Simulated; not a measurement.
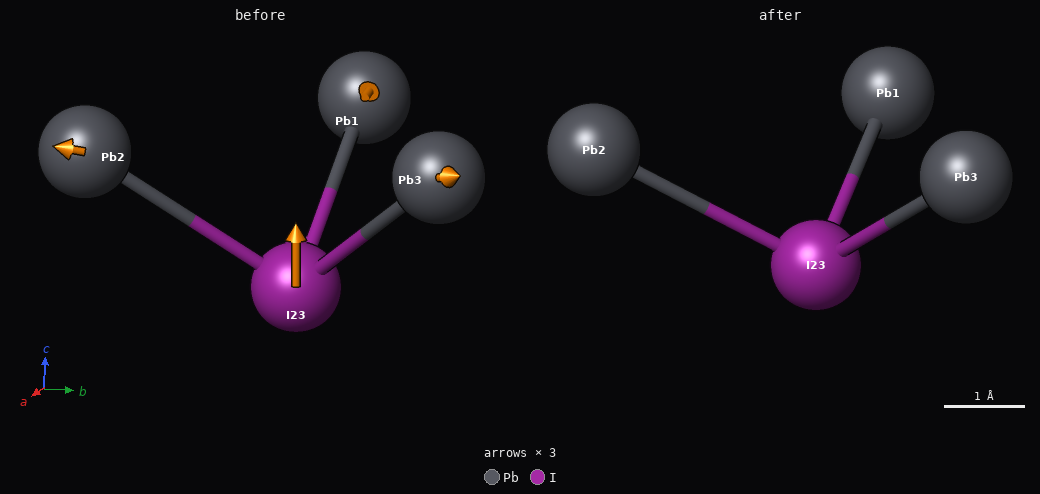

The structure of a defect cell of composition Pb$_{8}$I$_{15}$ before (left) and after (right) a relaxation, at one scale. The orange arrows give the displacements, magnified 3 times.

A ball-and-stick model of the atoms within 4.2 Å of the atom that moves most (axes of the conventional cell (2 times the calculation's cell) (origin shifted)), seen slightly off an axis. Lengths and directions refer to the drawn axes.

Case: I vacancy, atoms relaxed.

The calculation used an electronic-structure code, DFT PBE, scalar-relativistic, plane waves, PAW. Set-up: plane-wave cutoff 420 eV; k-point mesh 4 × 4 × 2; occupations gaussian; smearing width 0.05 eV; no spin polarisation; atoms relaxed in a fixed cell; force threshold 0.02 eV/Å; at most 50 steps.

**What changed between the two?**

The run was cut off at its time limit before it had confirmed the relaxation, so the last structure need not be the relaxed one. The largest move is that of I23, 0.28 Å roughly along +c. Largest moves by element: I 0.28 Å, Pb 0.14 Å. The cell doesn't change. Near-neighbour distances that change, for instance: Pb1–I23 3.277 → 3.264 Å. Bond angles that change, for instance: Pb1–I23–Pb2 91.1° → 97.9°. The energy falls by 68.8 meV per cell of the calculation in 2 geometry steps. Largest force component: 0.2 eV/Å at the start, 0.087 eV/Å at the end.

Run time: the PBE relaxation behind this (23 atoms in its input) was stopped at its time limit after 5.6 min of wall time on 4 threads (processor not recorded). Command: `dft run input.yaml --threads 4 --pin off --max-ram 9216MiB --backend cpu --events-out ev --progress --plain --runs-dir out`. The program was a development build.
